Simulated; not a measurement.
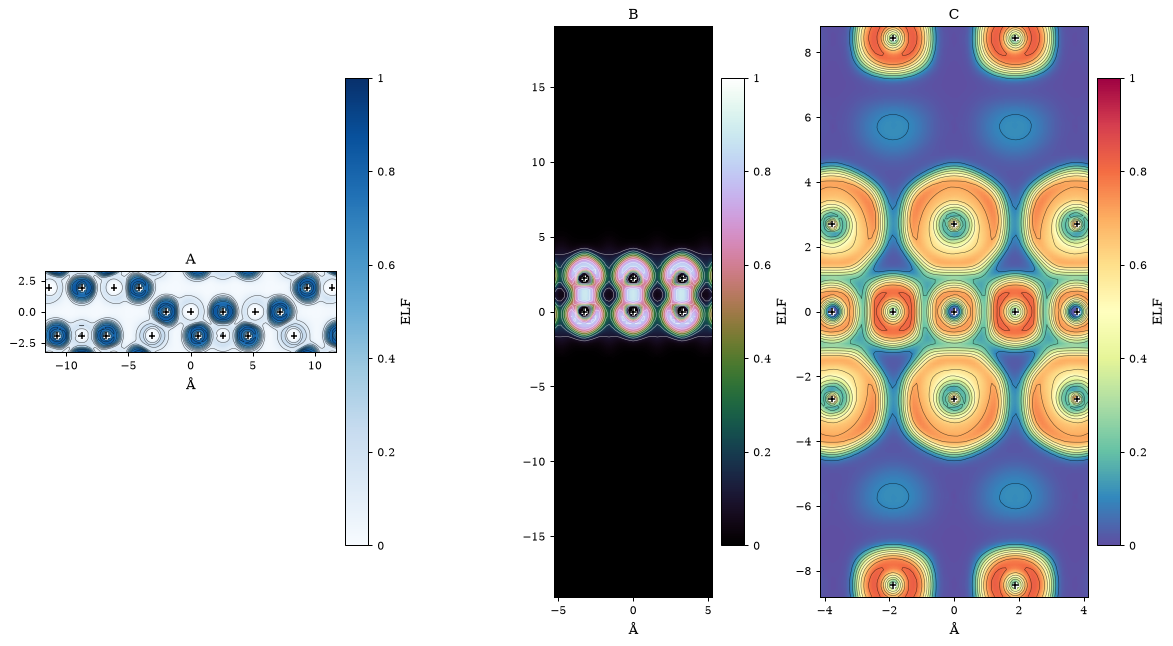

The ELF of 3 systems, each on a plane through atoms (crosses mark nuclei in the plane).

The calculation used DFT PBEsol, scalar-relativistic, plane waves, PAW.

System 1: Zn2InGaO5, the (110) plane of the conventional cell. Space group P6₃/mmc; a cell that goes back to a database of computed crystals (as listed there, or changed since), not necessarily the ambient phase; computed pressure about −7 GPa in this cell.

```yaml
crystal:
  lattice:
    - [3.34611, 0.00000, 0.00000]
    - [-1.67306, 2.89782, 0.00000]
    - [0.00000, 0.00000, 22.74547]
  atoms:
    - { symbol: Zn, position: [0.33333, 0.66667, 0.63543] }
    - { symbol: Zn, position: [0.33333, 0.66667, 0.86457] }
    - { symbol: Zn, position: [0.66667, 0.33333, 0.13543] }
    - { symbol: Zn, position: [0.66667, 0.33333, 0.36457] }
    - { symbol: In, position: [0.00000, 0.00000, 0.50000] }
    - { symbol: In, position: [0.00000, 0.00000, 0.00000] }
    - { symbol: Ga, position: [0.00000, 0.00000, 0.75000] }
    - { symbol: Ga, position: [0.00000, 0.00000, 0.25000] }
    - { symbol: O, position: [0.33333, 0.66667, 0.54814] }
    - { symbol: O, position: [0.00000, 0.00000, 0.66220] }
    - { symbol: O, position: [0.33333, 0.66667, 0.75000] }
    - { symbol: O, position: [0.00000, 0.00000, 0.83780] }
    - { symbol: O, position: [0.33333, 0.66667, 0.95186] }
    - { symbol: O, position: [0.66667, 0.33333, 0.04814] }
    - { symbol: O, position: [0.00000, 0.00000, 0.16220] }
    - { symbol: O, position: [0.66667, 0.33333, 0.25000] }
    - { symbol: O, position: [0.00000, 0.00000, 0.33780] }
    - { symbol: O, position: [0.66667, 0.33333, 0.45186] }
```

System 2: WI2O2, the (100) plane of the conventional cell. Space group I4/mmm.

```yaml
crystal:
  lattice:
    - [3.78489, 0.00000, 0.00000]
    - [0.00000, 3.78515, 0.00000]
    - [0.00000, 0.00000, 16.90609]
  atoms:
    - { symbol: W, position: [0.00000, 0.00000, 0.00000] }
    - { symbol: W, position: [0.50000, 0.50000, 0.50000] }
    - { symbol: I, position: [0.00000, 0.00000, 0.15956] }
    - { symbol: I, position: [0.50000, 0.50000, 0.65956] }
    - { symbol: I, position: [0.50000, 0.50000, 0.34044] }
    - { symbol: I, position: [0.00000, 0.00000, 0.84044] }
    - { symbol: O, position: [0.00000, 0.50000, 0.00000] }
    - { symbol: O, position: [0.50000, 0.00000, 0.50000] }
    - { symbol: O, position: [0.50000, 0.00000, 0.00000] }
    - { symbol: O, position: [0.00000, 0.50000, 0.50000] }
```

System 3: P, the (101) plane of the conventional cell. Space group P2/m; a cell that goes back to a database of computed crystals (as listed there, or changed since), not necessarily the ambient phase; not relaxed (largest force 0.5 eV/Å).

```cif
data_structure
_symmetry_space_group_name_H-M 'P 1'
_symmetry_Int_Tables_number 1
_cell_length_a 9.1155
_cell_length_b 3.2837
_cell_length_c 35.1246
_cell_angle_alpha 90.000
_cell_angle_beta 97.209
_cell_angle_gamma 90.000
_cell_volume 1043.07
loop_
_atom_site_label
_atom_site_type_symbol
_atom_site_fract_x
_atom_site_fract_y
_atom_site_fract_z
_atom_site_occupancy
P1 P 0.93856 0.00000 0.97028 1
P2 P 0.44657 0.00000 0.96999 1
P3 P 0.55343 0.00000 0.03001 1
P4 P 0.06144 0.00000 0.02972 1
P5 P 0.71381 0.50000 0.02992 1
P6 P 0.22182 0.50000 0.02963 1
P7 P 0.77818 0.50000 0.97037 1
P8 P 0.28619 0.50000 0.97008 1
```

> Match each panel to its system.

Panel A is system 1, Zn2InGaO5: the plane holds Zn, In, Ga and O. Ga–O (1.93 Å): the ELF peaks at about 0.80 in the valence shell of O, 0.6 Å from its nucleus, and is about 0.35 at the midpoint. Panel B is system 3, P: the plane holds P. P–P (2.24 Å): the ELF peaks at about 0.90 between the atoms; a shared electron pair. Panel C is system 2, WI2O2: the plane holds W, I and O. W–O (1.89 Å): the ELF peaks at about 0.80 in the valence shell of O, 0.5 Å from its nucleus, and drops to about 0.25 between the two atoms.

Wall times: PBEsol single point (2 runs, 8 to 18 atoms), 18 to 24 s each on 2 to 4 threads; PBEsol cell relaxation (5 atoms), 20 min on one thread. They ran on Arm Neoverse V1. Launch command of the longest: `dft run input.yaml --threads 1 --pin off --max-ram 2560MiB --backend cpu --events-out ev --progress --plain --runs-dir out`. This isn't a like-for-like benchmark. The hosts were shared with other jobs. The program was a development build.
